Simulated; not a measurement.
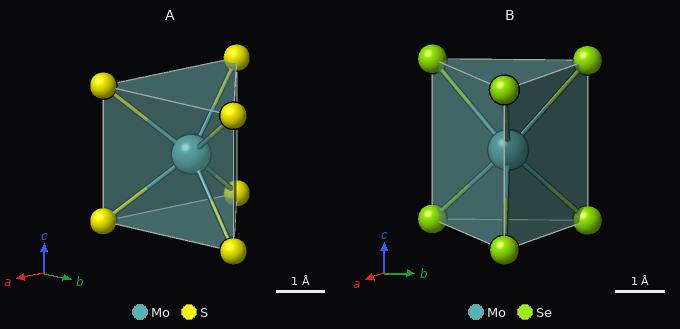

Coordination polyhedra in MoSeS (P-6m2). The shape measure S (0 to 100) is the computed least-squares distance from an ideal polyhedron; S = 0 means ideal. Source: coordinates from a relaxation with DFT PBE+D3(BJ), scalar-relativistic, plane waves, PAW.

**Name each polyhedron.**

A. Mo1 site, MoS6: an essentially ideal trigonal prism (coordination number 6, S = 0.03; next best octahedron, S = 16.7); mean bond 2.41 Å.
B. Mo2 site, MoSe6: an essentially ideal trigonal prism (coordination number 6, S = 0.08; next best octahedron, S = 16.9); mean bond 2.51 Å.

Timing: a run of the PBE+D3(BJ) cell relaxation behind this (6 atoms in its input) took 30 s on one thread of Intel Xeon 6975P-C (Granite Rapids), with a peak memory of 0.58 GiB. The host was shared, and the program was a development build.
